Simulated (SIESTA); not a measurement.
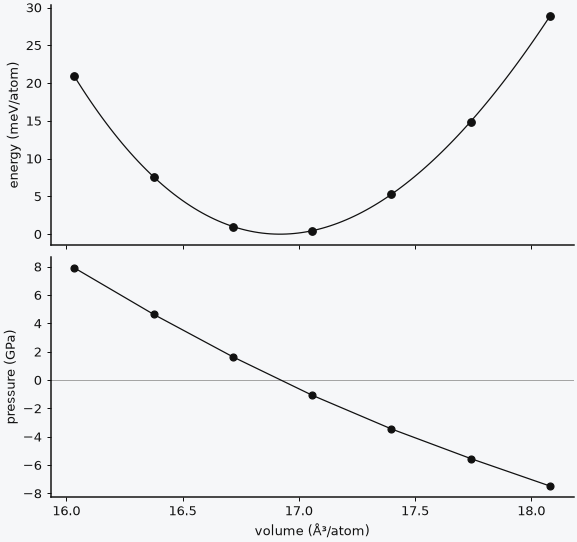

The figure shows the energy and pressure against volume for TiSe, space group P6_3/mmc (No. 194).

Cell as given: a = 3.559 Å, b = 3.559 Å, c = 6.220 Å, α = 90.00°, β = 90.00°, γ = 120.00°; 4 atoms.

Method: DFT in numerical atomic orbitals with pseudopotentials, no spin polarisation; energies at scaled volumes of the given cell, shape and fractions fixed, counted from the fit's minimum, third-order Birch-Murnaghan fit (SIESTA 5.4.2). Level: LDA.

k mesh 9×9×5; occupations Fermi–Dirac; smearing width 0.05 eV; potentials PseudoDojo 0.4 standard, converted to PSML, two zetas on semicore shells; program settings basis DZP, mesh cutoff 800 Ry.

Question: Give the fitted equation-of-state parameters.

Answer: A third-order Birch–Murnaghan fit gives V0 = 16.92 Å³/atom, B0 = 131 GPa and B′ = 4.5.

Question: Read off the course of the pressure.

Answer: It falls from 7.92 GPa at volume 16.03 Å³/atom to −7.48 GPa at 18.08 Å³/atom, and changes sign near 16.92 Å³/atom.

Keep in mind: mulliken charges mean little with such far-reaching orbitals; the atomic fractions, and in a volume scan the shape, are frozen while scaling, which makes layered, chain and framework solids too stiff.

The computed values:

```tsv
volume (Å³/atom)	energy (meV/atom)	pressure (GPa)
16.03	20.92	7.92
16.38	7.61	4.64
16.72	1.00	1.64
17.06	0.46	-1.07
17.40	5.29	-3.45
17.74	14.91	-5.54
18.08	28.88	-7.48
```

A run of the LDA equation of state behind this (4 atoms in its input) took 11 min of wall time on one thread of Intel Xeon 6975P-C (Granite Rapids). The host was shared with other jobs.
